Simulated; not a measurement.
## Geometry relaxation of Hf$_{5}$S$_{12}$ (part 1 of 3)

Hf$_{5}$S$_{12}$ (slab, 17 atoms in the cell), computed with DFT PBEsol, scalar-relativistic, plane waves, PAW, no spin polarisation.

The structure derives from a Materials Project entry. It belongs to a series of runs on one base structure; here: (1 0 2) slab, atoms relaxed. Figures and captions count atoms from 1; the log counts them from 0 in places.

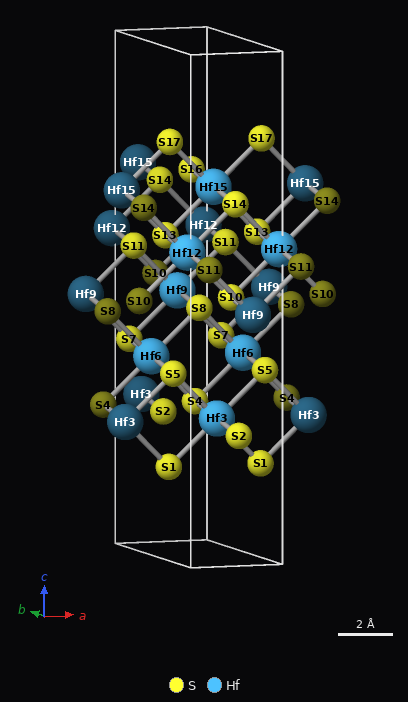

Fig. 1: The input geometry (ball-and-stick view of the cell of the calculation, with the vacuum cut short, seen slightly off an axis; neighbours outside the cell are drawn fainter; atoms are numbered from 1 in the order of the input). An atom can appear more than once, as a periodic image. Near neighbours in the periodic cell (some may lie outside the picture): S has 2 Hf at 2.53 Å; S has 1 Hf at 2.53 Å; Hf has 6 S at 2.53 Å; S has 3 Hf at 2.53 Å.

## Summary

- outcome: converged
- electrons treated: 202
- free energy: −88628.2456 eV
- work function, top face: 5.85 eV
- work function, bottom face: 5.85 eV
- Fermi energy: 0.840 eV
- gap on the k-point mesh: 0.32 eV
- final volume: 838.67 Å³
- work function (upper face): 5.85 eV
- largest force (length of the vector) at the end: 0.012 eV/Å
- hardware: 2 threads of AMD EPYC (Zen 5), 32 GiB of memory available, shared host
- wall time: 5.3 min (CPU time 10 min)
- peak memory: 1.7 GiB

## Remarks

The program warns: the exchange-correlation potential is rough where the density is thin. Spin–orbit coupling is left out, which matters for Hf.

## Input
```yaml
crystal:
  lattice:
    - [3.5922573106, 0.0, 0.0]
    - [0.0, 8.6064923443, 0.0]
    - [0.0, 0.0, 27.1267017704]
  atoms:
    - { symbol: S, position: [0.0, 0.2905928992, 0.27648035] }
    - { symbol: S, position: [0.5, 0.9707277691, 0.3273387949] }
    - { symbol: Hf, position: [0.5, 0.2613206682, 0.341527658] }
    - { symbol: S, position: [0.5, 0.5519135674, 0.355716521] }
    - { symbol: S, position: [0.0, 0.2320484373, 0.4065749659] }
    - { symbol: Hf, position: [0.0, 0.5226413365, 0.420763829] }
    - { symbol: S, position: [0.0, 0.8132342357, 0.434952692] }
    - { symbol: S, position: [0.5, 0.4933691055, 0.485811137] }
    - { symbol: Hf, position: [0.5, 0.7839620047, 0.5] }
    - { symbol: S, position: [0.5, 0.0745549039, 0.514188863] }
    - { symbol: S, position: [0.0, 0.7546897738, 0.565047308] }
    - { symbol: Hf, position: [0.0, 0.0452826729, 0.579236171] }
    - { symbol: S, position: [0.0, 0.3358755721, 0.5934250341] }
    - { symbol: S, position: [0.5, 0.016010442, 0.644283479] }
    - { symbol: Hf, position: [0.5, 0.3066033412, 0.658472342] }
    - { symbol: S, position: [0.5, 0.5971962404, 0.6726612051] }
    - { symbol: S, position: [0.0, 0.2773311102, 0.72351965] }
basis:
  ecutwfc: 420
kpoints:
  mp_grid: { grid: [7, 3, 1] }
hamiltonian:
  xc: pbesol
scf:
  occupations: { method: gaussian, width: 0.05 }
output:
  forces: true
  eigenvalues: true
  write_density: true
  write_potential: true
  elf: true
  volumetric_format: npy
relax:
  adjacent_minimum: "off"
  f_tol: 0.02
  max_steps: 60
efield:
  axis: 3
  dipole_correction: true
  ramp_width: 0.04
```

Command:
```bash
dft run input.yaml --threads 2 --pin off --max-ram 5120MiB --backend cpu --events-out ev --progress --plain --runs-dir out
```

## The program's output
```
Engine: dft, x86_64-unknown-linux-gnu
Pseudopotentials: kind: paw
Pseudopotential: S, paw, valence charge 6, recommended cutoff 420 eV (normal), S.paw
Pseudopotential: Hf, paw, valence charge 26, recommended cutoff 420 eV (normal), Hf.paw
Functional definition: PBEsol
  exchange = pbesol_x
  correlation = pbesol_c
Crystal: 17 atoms, lattice volume = 838.669 Å³
Basis set: ecut = 420 eV, 16275 PW (Γ), exchange–correlation on 50×120×384 points (8 copies of the dense FFT grid, shifted against one another)
Bands: 122, of which v1, the nominal top of the filled ones, is band 101 counted from 1 (100 counted from 0)
Symmetry: 2 space group operations
k-points: 8 of 21 (time reversal used)
Non-local potential: S, projectors of the file, l = 0: 2, l = 1: 2, l = 2: 2
Non-local potential: Hf, projectors of the file, l = 0: 3, l = 1: 2, l = 2: 2, l = 3: 3
PAW form: soft (Blöchl's): semilocal exchange-correlation on the pseudo side does not see the compensation charge
PAW frozen core: S, regenerated for the run's functional, and the local potential with it (the file was generated under x = pbe(κ = 0.804, μ = 0.2195149727645171), c = pbe(β = 0.06672455060314922))
PAW frozen core: Hf, regenerated for the run's functional, and the local potential with it (the file was generated under x = pbe(κ = 0.804, μ = 0.2195149727645171), c = pbe(β = 0.06672455060314922))
PAW one-centre angular grid: S, 110 points (default); XC on 64 Gauss nodes
PAW one-centre angular grid: Hf, 590 points (default); XC on 64 Gauss nodes
Initial density: superposition of atomic densities (neutral atoms: chi_scale 0, normalization atom), corrected by the library's trained network
Initial wavefunctions: pseudopotential atomic-orbital guess
Functional: x = pbesol(κ = 0.804, μ = 0.12345679012345678), c = pbesol(β = 0.046)
SCF iter   1: F=—  HF=-88627.289459 eV  |F-HF|=—  |Δ(HF+E_count)|=         —  Δρ=5.60e-3  dr2=1.21e0  ethr=1.77e-3  p=-0.000 e·Å  D=-1.52e-11 V/Å  ΔV_dip=0.00 eV  dr2_dipole=4.45e-6  V_vac-E_F(+/−)=6.86/6.86 eV  ⟨swp⟩=6.6  Hψ=4033  notcnv=0  defer=35
efield: sawtooth ramp at fractional position 0.9800 (placed from the atoms, in the widest stretch of the axis that holds none; the zero of the levels goes with the place), width 0.0400; the density the first Hamiltonian is built on has a dipole p = -0.000 e·Å; the dipole correction subtracts the counter field D = -1.52e-11 V/Å, which shifts the + side's vacuum level by +0.00 eV against the − side's; the planar-averaged density in the ramp window peaks in size at 2.8e-6 e/Å³
preconditioner: auto → LDOS  [insulator: Δε(μ)=0.105 eV  Ē_g=10.963 eV  σ=0.050 eV  W_gap=0.86  n_scr=136 (ndim 8)  ℏωp=16.3 eV  f_vac=0.523  D(μ)=3.44/eV (n_scr^D=12)  ε∞_Penn≈3.2  β→1.0]
SCF iter   2: F=—  HF=-88627.323181 eV  |F-HF|=—  |Δ(HF+E_count)|=   3.37e-2  Δρ=5.40e-3  dr2=1.23e0  ethr=5.97e-4  p=-0.000 e·Å  D=-4.24e-5 V/Å  ΔV_dip=0.00 eV  dr2_dipole=8.56e-5  V_vac-E_F(+/−)=6.70/6.70 eV  ⟨swp⟩=3.0  Hψ=1494  notcnv=0  defer=110
SCF iter   3: F=—  HF=-88627.162874 eV  |F-HF|=—  |Δ(HF+E_count)|=   1.60e-1  Δρ=1.07e-3  dr2=2.71e-2  ethr=5.97e-4  p=-0.000 e·Å  D=-1.60e-5 V/Å  ΔV_dip=0.00 eV  dr2_dipole=9.45e-6  V_vac-E_F(+/−)=6.78/6.78 eV  ⟨swp⟩=2.5  Hψ=1208  notcnv=0  defer=110
SCF iter   4: F=—  HF=-88627.161793 eV  |F-HF|=—  |Δ(HF+E_count)|=   1.08e-3  Δρ=4.97e-4  dr2=4.59e-3  ethr=1.34e-5  p=-0.000 e·Å  D=-3.55e-6 V/Å  ΔV_dip=0.00 eV  dr2_dipole=5.38e-7  V_vac-E_F(+/−)=6.79/6.79 eV  ⟨swp⟩=2.0  Hψ=1449  notcnv=0  defer=110
SCF iter   5: F=—  HF=-88627.161120 eV  |F-HF|=—  |Δ(HF+E_count)|=   6.73e-4  Δρ=2.34e-4  dr2=1.50e-3  ethr=2.27e-6  p=-0.000 e·Å  D=-6.17e-7 V/Å  ΔV_dip=0.00 eV  dr2_dipole=8.59e-8  V_vac-E_F(+/−)=6.79/6.79 eV  ⟨swp⟩=2.1  Hψ=1250  notcnv=0  defer=110
SCF iter   6: F=—  HF=-88627.161078 eV  |F-HF|=—  |Δ(HF+E_count)|=   4.16e-5  Δρ=1.56e-4  dr2=6.00e-4  ethr=7.45e-7  p=-0.000 e·Å  D=-9.38e-8 V/Å  ΔV_dip=0.00 eV  dr2_dipole=1.25e-8  V_vac-E_F(+/−)=6.80/6.80 eV  ⟨swp⟩=2.0  Hψ=1207  notcnv=0  defer=110
SCF iter   7: F=—  HF=-88627.161065 eV  |F-HF|=—  |Δ(HF+E_count)|=   1.36e-5  Δρ=7.55e-5  dr2=1.33e-4  ethr=2.97e-7  p=0.000 e·Å  D=8.26e-7 V/Å  ΔV_dip=-0.00 eV  dr2_dipole=3.53e-9  V_vac-E_F(+/−)=6.80/6.80 eV  ⟨swp⟩=2.1  Hψ=1260  notcnv=0  defer=110
SCF iter   8: F=—  HF=-88627.161059 eV  |F-HF|=—  |Δ(HF+E_count)|=   5.54e-6  Δρ=3.80e-5  dr2=4.31e-5  ethr=6.56e-8  p=0.000 e·Å  D=6.07e-7 V/Å  ΔV_dip=-0.00 eV  dr2_dipole=5.81e-9  V_vac-E_F(+/−)=6.81/6.81 eV  ⟨swp⟩=2.0  Hψ=1446  notcnv=0  defer=110
SCF iter   9: F=-88627.161052 eV  HF=-88627.161057 eV  |F-HF|=4.10e-6  |Δ(HF+E_count)|=   2.75e-6  Δρ=1.50e-5  dr2=5.83e-6  ethr=4.95e-9  p=0.000 e·Å  D=1.90e-7 V/Å  ΔV_dip=-0.00 eV  dr2_dipole=3.13e-10  V_vac-E_F(+/−)=6.81/6.81 eV  ⟨swp⟩=20.8  Hψ=10423  notcnv=0
SCF 1 converged in 9 iterations: F = -88627.161052 eV  dr2 = 5.83e-6
  greatest PAW one-centre occupation: 0.998 electrons in one spin orbital (limit 2), on the Hf atom at site 14 (counted from 0), in its partial waves of l = 3
relax step   1: F+E_penalty+E_count = -88627.16105245 eV  Δ(F+E_penalty+E_count) = +0.000e0 eV  max|allowed force component| = 1.005e0 eV/Å  Δτ_max = 0.0000 Å  (9 SCF iters, dr2 threshold 1.00e-5 eV, accepted)
Initial density: handed on by an earlier stage of this run
Initial wavefunctions: those handed on with the density
iter 1 solved again at ethr=2.96e-4 eV; its pass at ethr=3.10e-3 eV (dr2=5.98e-1 eV) is discarded
SCF iter   1: F=—  HF=-88627.704428 eV  |F-HF|=—  |Δ(HF+E_count)|=         —  Δρ=5.27e-3  dr2=6.09e-1  ethr=2.96e-4  p=0.000 e·Å  D=1.90e-7 V/Å  ΔV_dip=-0.00 eV  dr2_dipole=2.86e-10  V_vac-E_F(+/−)=6.81/6.81 eV  ⟨swp⟩=1.2  Hψ=2858  notcnv=0  defer=110
efield: sawtooth ramp at fractional position 0.9800 (handed on by an earlier solve), width 0.0400; the density the first Hamiltonian is built on has a dipole p = 0.000 e·Å; the dipole correction subtracts the counter field D = 1.90e-7 V/Å, which shifts the + side's vacuum level by -0.00 eV against the − side's; the planar-averaged density in the ramp window peaks in size at 4.4e-8 e/Å³
preconditioner: auto → LDOS  [insulator: Δε(μ)=0.118 eV  Ē_g=11.044 eV  σ=0.050 eV  W_gap=0.90  n_scr=136 (ndim 8)  ℏωp=16.3 eV  f_vac=0.526  D(μ)=2.27/eV (n_scr^D=6)  ε∞_Penn≈3.2  β→1.0]
SCF iter   2: F=—  HF=-88627.667335 eV  |F-HF|=—  |Δ(HF+E_count)|=   3.71e-2  Δρ=3.60e-3  dr2=2.63e-1  ethr=2.96e-4  p=0.000 e·Å  D=8.62e-6 V/Å  ΔV_dip=-0.00 eV  dr2_dipole=1.78e-8  V_vac-E_F(+/−)=6.48/6.48 eV  ⟨swp⟩=3.0  Hψ=1661  notcnv=0  defer=110
SCF iter   3: F=—  HF=-88627.609147 eV  |F-HF|=—  |Δ(HF+E_count)|=   5.82e-2  Δρ=1.11e-3  dr2=3.69e-2  ethr=1.30e-4  p=-0.000 e·Å  D=-5.84e-6 V/Å  ΔV_dip=0.00 eV  dr2_dipole=7.92e-9  V_vac-E_F(+/−)=6.62/6.62 eV  ⟨swp⟩=3.0  Hψ=1667  notcnv=0  defer=110
SCF iter   4: F=—  HF=-88627.602994 eV  |F-HF|=—  |Δ(HF+E_count)|=   6.15e-3  Δρ=3.91e-4  dr2=4.28e-3  ethr=1.83e-5  p=0.000 e·Å  D=2.60e-6 V/Å  ΔV_dip=-0.00 eV  dr2_dipole=1.74e-10  V_vac-E_F(+/−)=6.59/6.59 eV  ⟨swp⟩=2.0  Hψ=1260  notcnv=0  defer=113
SCF iter   5: F=—  HF=-88627.602156 eV  |F-HF|=—  |Δ(HF+E_count)|=   8.38e-4  Δρ=1.02e-4  dr2=2.45e-4  ethr=2.12e-6  p=0.000 e·Å  D=2.77e-7 V/Å  ΔV_dip=-0.00 eV  dr2_dipole=2.08e-10  V_vac-E_F(+/−)=6.58/6.58 eV  ⟨swp⟩=2.0  Hψ=1551  notcnv=0  defer=113
SCF iter   6: F=-88627.602122 eV  HF=-88627.602153 eV  |F-HF|=3.02e-5  |Δ(HF+E_count)|=   2.97e-6  Δρ=4.53e-5  dr2=4.17e-5  ethr=3.13e-8  p=-0.000 e·Å  D=-3.71e-7 V/Å  ΔV_dip=0.00 eV  dr2_dipole=1.83e-10  V_vac-E_F(+/−)=6.58/6.58 eV  ⟨swp⟩=20.8  Hψ=10993  notcnv=0
SCF 2 converged in 6 iterations: F = -88627.602122 eV  dr2 = 4.17e-5
  greatest PAW one-centre occupation: 0.998 electrons in one spin orbital (limit 2), on the Hf atom at site 8 (counted from 0), in its partial waves of l = 3
relax step   2: F+E_penalty+E_count = -88627.60212240 eV  Δ(F+E_penalty+E_count) = -4.411e-1 eV  max|allowed force component| = 2.897e-1 eV/Å  Δτ_max = 0.1947 Å  (6 SCF iters, dr2 threshold 6.32e-5 eV, accepted)
[... from here on the SCF iterations and repeated set-up lines of each step are left out, up to the last step ...]
SCF 3 converged in 11 iterations: F = -88627.773953 eV  dr2 = 1.24e-6
relax step   3: F+E_penalty+E_count = -88627.77395295 eV  Δ(F+E_penalty+E_count) = -1.718e-1 eV  max|allowed force component| = 6.360e-1 eV/Å  Δτ_max = 0.1948 Å  (11 SCF iters, dr2 threshold 5.25e-6 eV, accepted)
SCF 4 converged in 10 iterations: F = -88627.986853 eV  dr2 = 5.60e-6
relax step   4: F+E_penalty+E_count = -88627.98685289 eV  Δ(F+E_penalty+E_count) = -2.129e-1 eV  max|allowed force component| = 4.642e-1 eV/Å  Δτ_max = 0.1934 Å  (10 SCF iters, dr2 threshold 3.36e-5 eV, accepted)
SCF 5 converged in 6 iterations: F = -88628.120068 eV  dr2 = 4.41e-5
relax step   5: F+E_penalty+E_count = -88628.12006778 eV  Δ(F+E_penalty+E_count) = -1.332e-1 eV  max|allowed force component| = 3.375e-1 eV/Å  Δτ_max = 0.1933 Å  (6 SCF iters, dr2 threshold 1.00e-4 eV, accepted)
SCF 6 converged in 6 iterations: F = -88628.153557 eV  dr2 = 6.05e-6
relax step   6: F+E_penalty+E_count = -88628.15355749 eV  Δ(F+E_penalty+E_count) = -3.349e-2 eV  max|allowed force component| = 2.810e-1 eV/Å  Δτ_max = 0.0837 Å  (6 SCF iters, dr2 threshold 6.02e-5 eV, accepted)
SCF 7 converged in 6 iterations: F = -88628.188000 eV  dr2 = 4.01e-5
relax step   7: F+E_penalty+E_count = -88628.18800031 eV  Δ(F+E_penalty+E_count) = -3.444e-2 eV  max|allowed force component| = 2.433e-1 eV/Å  Δτ_max = 0.2000 Å  (6 SCF iters, dr2 threshold 4.17e-5 eV, accepted)
SCF 8 converged in 6 iterations: F = -88628.212702 eV  dr2 = 8.17e-6
relax step   8: F+E_penalty+E_count = -88628.21270207 eV  Δ(F+E_penalty+E_count) = -2.470e-2 eV  max|allowed force component| = 6.561e-2 eV/Å  Δτ_max = 0.0765 Å  (6 SCF iters, dr2 threshold 4.10e-5 eV, accepted)
SCF 9 converged in 10 iterations: F = -88628.228593 eV  dr2 = 2.87e-8
relax step   9: F+E_penalty+E_count = -88628.22859306 eV  Δ(F+E_penalty+E_count) = -1.589e-2 eV  max|allowed force component| = 5.601e-2 eV/Å  Δτ_max = 0.2000 Å  (10 SCF iters, accepted)
SCF 10 converged in 9 iterations: F = -88628.240159 eV  dr2 = 6.35e-8
relax step  10: F+E_penalty+E_count = -88628.24015903 eV  Δ(F+E_penalty+E_count) = -1.157e-2 eV  max|allowed force component| = 6.010e-2 eV/Å  Δτ_max = 0.1926 Å  (9 SCF iters, accepted)
SCF 11 converged in 8 iterations: F = -88628.244189 eV  dr2 = 4.55e-7
relax step  11: F+E_penalty+E_count = -88628.24418928 eV  Δ(F+E_penalty+E_count) = -4.030e-3 eV  max|allowed force component| = 5.157e-2 eV/Å  Δτ_max = 0.1958 Å  (8 SCF iters, dr2 threshold 2.63e-6 eV, accepted)
SCF 12 converged in 7 iterations: F = -88628.241619 eV  dr2 = 1.39e-6
relax step  12: F+E_penalty+E_count = -88628.24161865 eV  Δ(F+E_penalty+E_count) = +2.571e-3 eV  max|allowed force component| = 9.111e-2 eV/Å  Δτ_max = 0.0865 Å  (7 SCF iters, dr2 threshold 1.96e-6 eV, rejected (line search))
SCF 13 converged in 9 iterations: F = -88628.244794 eV  dr2 = 1.48e-8
relax step  13: F+E_penalty+E_count = -88628.24479368 eV  Δ(F+E_penalty+E_count) = -6.044e-4 eV  max|allowed force component| = 4.119e-2 eV/Å  Δτ_max = 0.0415 Å  (9 SCF iters, accepted)
SCF 14 converged in 6 iterations: F = -88628.245647 eV  dr2 = 2.19e-7
relax step  14: F+E_penalty+E_count = -88628.24564726 eV  Δ(F+E_penalty+E_count) = -8.536e-4 eV  max|allowed force component| = 1.234e-2 eV/Å  Δτ_max = 0.0171 Å  (6 SCF iters, dr2 threshold 1.08e-6 eV, accepted)
iter 1 solved again at ethr=1.07e-10 eV; its pass at ethr=3.10e-3 eV (dr2=2.17e-7 eV) is discarded
SCF iter   1: F=—  HF=-88628.245739 eV  |F-HF|=—  |Δ(HF+E_count)|=         —  Δρ=5.11e-6  dr2=2.17e-7  ethr=1.07e-10  p=-0.000 e·Å  D=-5.86e-7 V/Å  ΔV_dip=0.00 eV  dr2_dipole=1.28e-10  V_vac-E_F(+/−)=5.85/5.85 eV  ⟨swp⟩=1.0  Hψ=2320  notcnv=0
efield: sawtooth ramp at fractional position 0.9800 (handed on by an earlier solve), width 0.0400; the density the first Hamiltonian is built on has a dipole p = -0.000 e·Å; the dipole correction subtracts the counter field D = -5.86e-7 V/Å, which shifts the + side's vacuum level by +0.00 eV against the − side's; the planar-averaged density in the ramp window peaks in size at 2.8e-8 e/Å³
preconditioner: auto → Resta (q_TF=auto, 2.152 Å⁻¹)  ε∞=3.2  [insulator: Δε(μ)=0.317 eV  Ē_g=11.111 eV  σ=0.050 eV  W_gap=1.00  n_scr=136 (ndim 8)  ℏωp=16.3 eV  f_vac=0.534  D(μ)=0.00/eV (n_scr^D=0)  ε∞_Penn≈3.2  vacuum switching on, ρ_ref=9.0e-3 e/Å³]
SCF iter   2: F=-88628.245647 eV  HF=-88628.245647 eV  |F-HF|=3.39e-8  |Δ(HF+E_count)|=   9.21e-5  Δρ=2.95e-6  dr2=6.91e-8  ethr=4.95e-11  p=0.000 e·Å  D=8.45e-7 V/Å  ΔV_dip=-0.00 eV  dr2_dipole=1.46e-10  V_vac-E_F(+/−)=5.85/5.85 eV  ⟨swp⟩=7.1  Hψ=7281  notcnv=0
SCF 15 converged in 2 iterations: F = -88628.245647 eV  dr2 = 6.91e-8
relax step  15: F+E_penalty+E_count = -88628.24564731 eV  Δ(F+E_penalty+E_count) = -5.601e-8 eV  max|allowed force component| = 1.238e-2 eV/Å  Δτ_max = 0.0000 Å  (2 SCF iters, accepted)
```

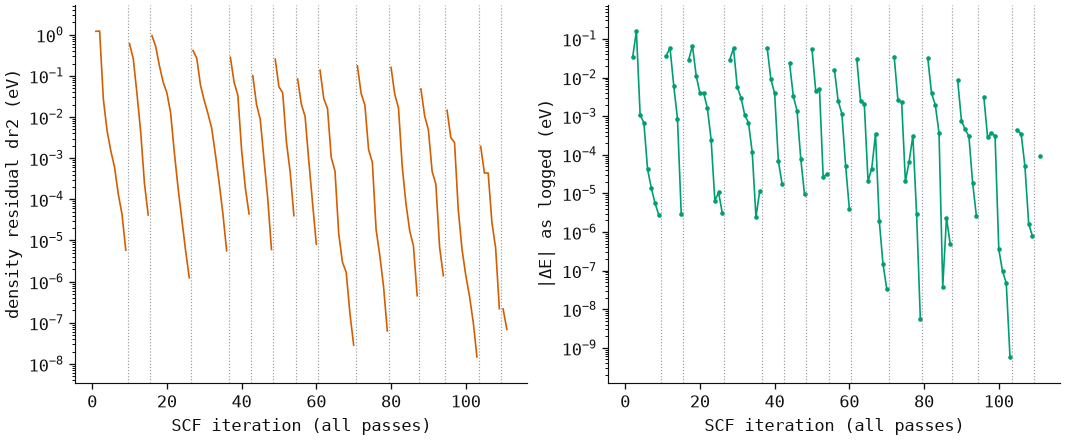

Fig. 2: Convergence of the self-consistent field: density residual dr2 and size of the energy change against the SCF iteration. The dotted lines part the SCF passes of the relaxation: geometry steps, rejected trials and re-solves on a re-selected basis. The 15 passes take 2 to 11 iterations each, 111 in all.

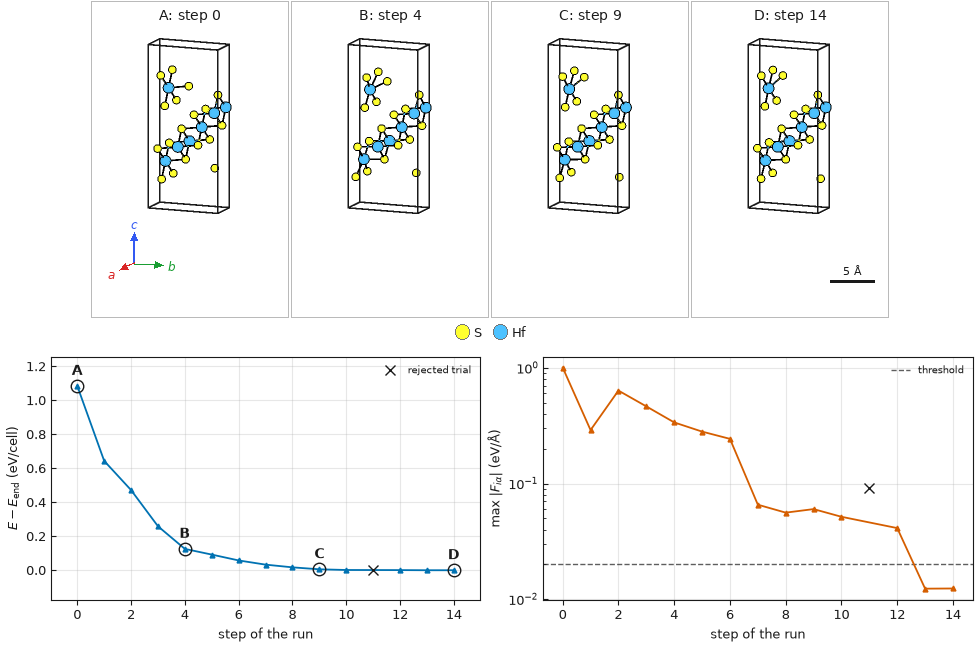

Fig. 3: Frames of the relaxation (ball-and-stick view of the cell of the calculation, with the vacuum cut short (origin shifted), seen slightly off an axis) above the curves, on which the letters mark them (the first geometry is step 0 here and step 1 in the log).
